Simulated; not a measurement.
# SnO2: what the fields show

Input

```
crystal:
  lattice:
    - [1.618626461, -2.8035432689, 0.0]
    - [1.618626461, 0.934514423, 4.291825746]
    - [-4.855879383, -2.8035432689, 0.0]
  atoms:
    - { symbol: Sn, position: [0.5252065569, 0.4385267298, -0.0188144674] }
    - { symbol: Sn, position: [-0.0252065569, 0.5614732702, 0.5188144674] }
    - { symbol: O, position: [0.4880450562, 0.7536670303, 0.775160043] }
    - { symbol: O, position: [1.0119549438, 0.7079330855, 0.2120399956] }
    - { symbol: O, position: [0.4880450562, 0.2920669145, 0.2879600044] }
    - { symbol: O, position: [1.0119549438, 0.2463329697, 0.724839957] }
basis:
  ecutwfc: 520.0
kpoints:
  mp_grid: { grid: [8, 6, 6] }
hamiltonian:
  xc: pbe
  pseudopotentials: { kind: paw, paw: { folder: soft_1 } }
  dispersion: d3bj
scf:
  occupations: { method: gaussian, width: 0.05 }
output:
  forces: true
  stress: true
  eigenvalues: true
  write_density: true
  write_potential: true
  elf: true
  volumetric_format: npy
```

Command:

```sh
dft run input.yaml --threads 2 --pin off --max-ram 4096MiB --backend cpu --events-out ev --progress --plain --runs-dir out
```

Below, planes, directions and counts refer to the conventional cell (a = 3.24 Å, b = 4.68 Å, c = 5.61 Å, α = 113.53°, β = 90.00°, γ = 90.00°).

Space group P-1; a point of a scan over the structure, not its minimum; a cell that goes back to a database of computed crystals (as listed there, or changed since), not necessarily the ambient phase; not relaxed (largest force 1.0 eV/Å); computed pressure about −3 GPa in this cell; PAW files of the earlier set (soft_1).

Level of theory: DFT PBE+D3(BJ), scalar-relativistic, plane waves, PAW.

Core electrons are frozen (PAW), and the valence fields are smoothed inside the atomic spheres.

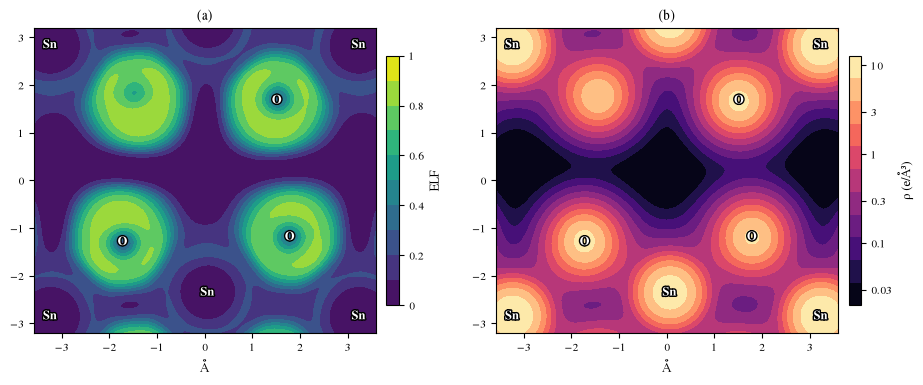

Figure 1. (a) ELF; (b) valence charge density (pseudo) on the (111) plane of the conventional cell.

Interpret the plot.

- Atoms in the plane: Sn and O.
- Atoms just off the plane (O, 0.3 Å away) can leave unmarked features too.
- Sn–O (2.08 Å): ρ at the midpoint is about 0.63 e/Å³; the ELF peaks at about 0.80 in the valence shell of O, 0.6 Å from its nucleus, and is about 0.30 at the midpoint; no shared electron pair shows on this line.
- Sn–O (2.17 Å): ρ is about 0.52 e/Å³ halfway; the ELF peaks at about 0.80 in the valence shell of O, 0.6 Å from its nucleus, and is about 0.25 at the midpoint; no localised pair shows between them.
- Sn–O (2.21 Å): ρ at the midpoint is about 0.48 e/Å³; the ELF peaks at about 0.85 in the valence shell of O, 0.6 Å from its nucleus, and is about 0.25 at the midpoint: no shared electron pair shows on this line.
- Between the atoms the lowest density in this plane is 0.01 e/Å³.
- The ELF also peaks beside O, away from the bonds: lone-pair regions.

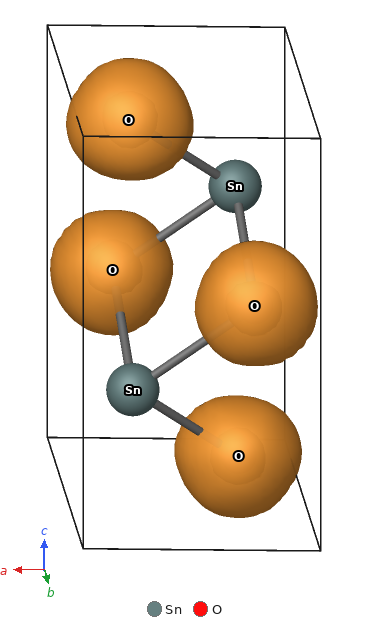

Figure 2. Isosurface of the ELF at 0.7 (orange), seen at an oblique angle. Only the valence region is drawn (cores and ρ < 0.01 e/Å³ removed). Sticks mark near contacts.

Identify the bonds, lone pairs and shells in this picture.

The surface consists of four regions wrapped around O (the valence shell of each), counted in one cell of 6 atoms. Regions shared between cells count once.


 Sn–O (2.15 Å): the ELF peaks at about 0.80 in the valence shell of O, 0.6 Å from its nucleus, and is about 0.25 at the midpoint; no localised pair shows between them.

Metal or insulator at this level of theory?

It is gapped, with a Kohn–Sham gap of 1.1 eV at the computed k-points (the band edges may lie off the mesh, which would make the gap smaller).

Time and hardware: the PBE+D3(BJ) single point behind this (6 atoms in its input) needed 18 s (wall time) on 2 threads of AMD EPYC 7R43 (Zen 3), with a peak memory of 0.63 GiB. The host was shared, so the time is rough. The program was a development build.
